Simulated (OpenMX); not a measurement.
## Energy of NaBi along an even scaling of the cell

System: NaBi (2 atoms in the cell).
Method: Kohn-Sham DFT of a periodic cell, PBE, OpenMX 2013 PBE set, no spin polarisation (OpenMX 3.8.5).

The 7 runs differ only in the geometry, by an even scaling of the cell at fixed fractional positions. The structure derives from a Materials Project entry.

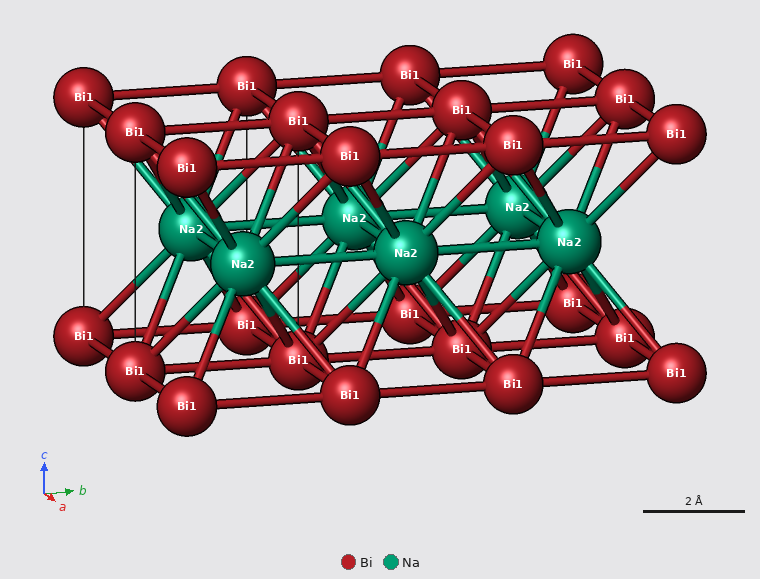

Figure 1. The structure of run 4 (ball-and-stick view of the cell of the calculation, repeated 2 × 3 × 1, seen slightly off an axis; atoms are numbered from 1 in the order of the input).

**Input of run 4**
```
System.CurrrentDirectory             ./
System.Name                          NaBi
DATA.PATH                            ./DFT_DATA13
level.of.stdout                      1
level.of.fileout                     1
Species.Number                       2
<Definition.of.Atomic.Species
  Bi  Bi8.0-s3p2d2f1         Bi_PBE13
  Na  Na9.0-s3p2d1           Na_PBE13
Definition.of.Atomic.Species>

Atoms.Number                         2
Atoms.SpeciesAndCoordinates.Unit     FRAC
<Atoms.SpeciesAndCoordinates
    1  Bi    0.0000000000    0.0000000000    0.0000000000   7.500  7.500
    2  Na    0.5000000000    0.5000000000    0.5000000000   4.500  4.500
Atoms.SpeciesAndCoordinates>

Atoms.UnitVectors.Unit               Ang
<Atoms.UnitVectors
     3.4052036200    0.0000000000    0.0000000000
     0.0000000000    3.4052036200    0.0000000000
     0.0000000000    0.0000000000    4.8671386200
Atoms.UnitVectors>

scf.XcType                           GGA-PBE
scf.SpinPolarization                 off
scf.ElectronicTemperature            580.226
scf.energycutoff                     500.0
scf.maxIter                          100
scf.EigenvalueSolver                 band
scf.Kgrid                            9 9 7
scf.Mixing.Type                      rmm-diisk
scf.Init.Mixing.Weight               0.05
scf.Min.Mixing.Weight                0.001
scf.Max.Mixing.Weight                0.3
scf.Mixing.History                   25
scf.Mixing.StartPulay                8
scf.criterion                        1.0e-8
scf.stress.tensor                    on
MD.Type                              nomd
```

Command:
```bash
openmx NaBi.dat -nt 1 > NaBi.std
```

Run 3 has the same physical settings and fractional positions; its lattice vectors (Å) are:
```
   3.382349    0.000000    0.000000
   0.000000    3.382349    0.000000
   0.000000    0.000000    4.834472
```

**Results, with one run withheld**

```tsv
run	volume per atom (Å³)	free energy per atom, from the lowest run given (meV)
1	26.525	26.62
2	27.090	15.81
3	27.654	?
4	28.218	3.11
5	28.783	0.43
6	29.347	0.00
7	29.911	1.51
```

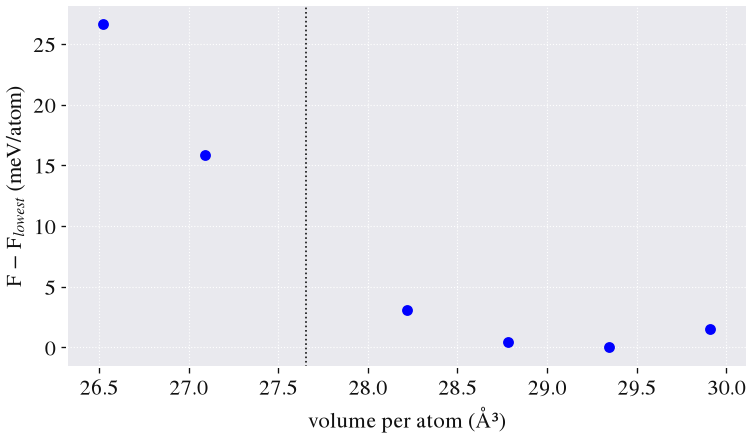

Figure 2. Free energy per atom of the runs given; the dotted line marks run 3.

Fit the runs given and predict run 3.

A cubic polynomial in V^(−2/3) (the Birch–Murnaghan form), fitted to the 6 runs given, misses them by at most 0.04 meV per atom. With x = V^(−2/3) − 0.10776 Å⁻², it reads F = 2.7371 + 2483.3 x + 5.5315e+05 x² + 1.8046e+06 x³ (meV per atom). At run 3 it gives 8.10 meV per atom, and the run itself gives 8.14. The fit has its minimum at 29.187 Å³ per atom, where V d²F/dV² gives 29.4 GPa. Cell shape and fractional positions are held, so this is the stiffness under even scaling; the relaxed bulk modulus wasn't computed.

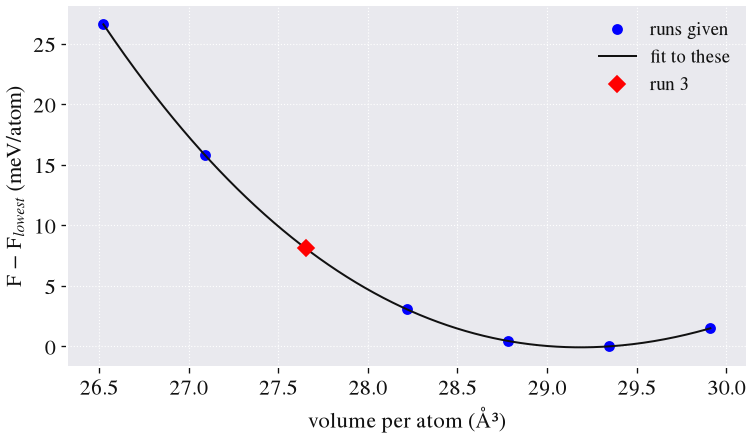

Figure 3. The fit and the withheld run.

**Some lines of the output (run 3)**
```
[...]
  Cell_Volume =    373.235093233998 (Bohr^3)
        Total energy (Hartree) at MD = 1
   kloop=0
   kloop=1
   kloop=283
```

Notes: Points of doubt noted for this run: few d functions beyond semicore. Spin–orbit coupling is left out, which matters for Bi. With a small basis of atomic orbitals these values can differ much from converged plane-wave results.

Time and hardware: 7 timed runs behind this (PBE single point; inputs of 2 atoms) took 2 to 2.8 min of wall time each (median 2.3 min), on one thread of Arm Neoverse V2. The hosts were shared, so the times are rough.
